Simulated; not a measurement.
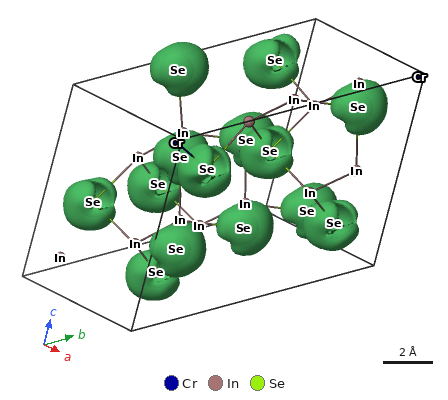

Figure. CrIn13Se14 (cell with a defect). Isosurface of the ELF at 0.75 (green), seen slightly off an axis. Core shells and regions of very low density are left out. Sticks mark near contacts.

Spin-polarised.

Computed with DFT PBE+D3(BJ), scalar-relativistic, plane waves, PAW.

What do the ELF domains correspond to?

Answer. The ELF exceeds this value in 14 regions wrapped around Se (the valence shell of each), counted in one cell of 28 atoms. Regions shared between cells count once.

Values along some short contacts:
Cr–Se (2.41 Å): the ELF is about 0.55 at the midpoint. In–Se (2.64 Å): the ELF is about 0.50 at the midpoint.

How are the moments arranged in this solution?

Answer. A single local moment; site moments Cr: +2.8 μB in one cell of 28 atoms, with smaller moments on other sites: In (up to −0.05 μB) and Se (up to −0.06 μB).

The PBE+D3(BJ) relaxation behind this (28 atoms in its input) took 9.6 min (wall time) on 4 threads of AMD EPYC 7B13 (Zen 3), with a peak memory of 4.3 GiB. The host was shared, so the time is rough. The program was a development build.
